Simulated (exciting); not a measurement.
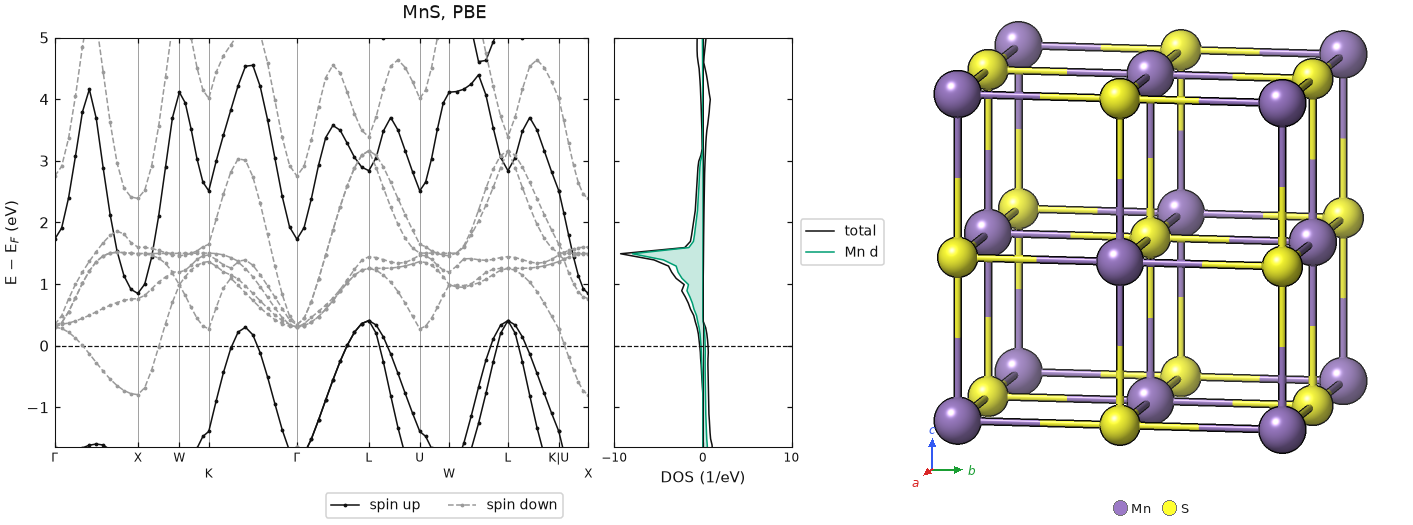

Band structure and density of states, beside the structure. Energies are counted from the Fermi level. The partial curves are projected inside the muffin-tin spheres; the rest of the total lies in parts that aren't drawn and between the spheres. Spin-down states are drawn negative.

Calculation on rocksalt MnS, space group Fm-3m (No. 225), 2 atoms in the primitive cell; cubic a = 5.209 Å.

Level of theory: PBE, all-electron LAPW+lo, shipped species files, valence relativity iora*, collinear spin, ferromagnetic start, no spin-orbit coupling, 9×9×9 k mesh, Fermi-Dirac smearing of 0.05 eV; code exciting.

Q: Metal, semiconductor or insulator?

A: A metal: 2 spin-up and 1 spin-down bands cross the Fermi level along this path.

Q: What is the density of states at the Fermi level?

A: The density of states at the Fermi level is about 0.92 per eV and cell (mean within 0.25 eV), or 0.46 per atom.

The run ends ferromagnetic, with 4.71 μB a cell. A cell with one magnetic atom can't hold antiferromagnetic order, which such compounds often take. Semilocal functionals can close the gap of such a compound with an open d shell, so a metal here doesn't prove that the real material is one. Bands are joined in order of energy, so crossings between the computed points show as kinks or gaps.

The PBE band structure behind this (2 atoms in its input) took 3 min of wall time on one thread of Arm Neoverse V2. Command: `OMP_NUM_THREADS=1 exciting_smp`. The host was shared with other jobs, which can slow a run.
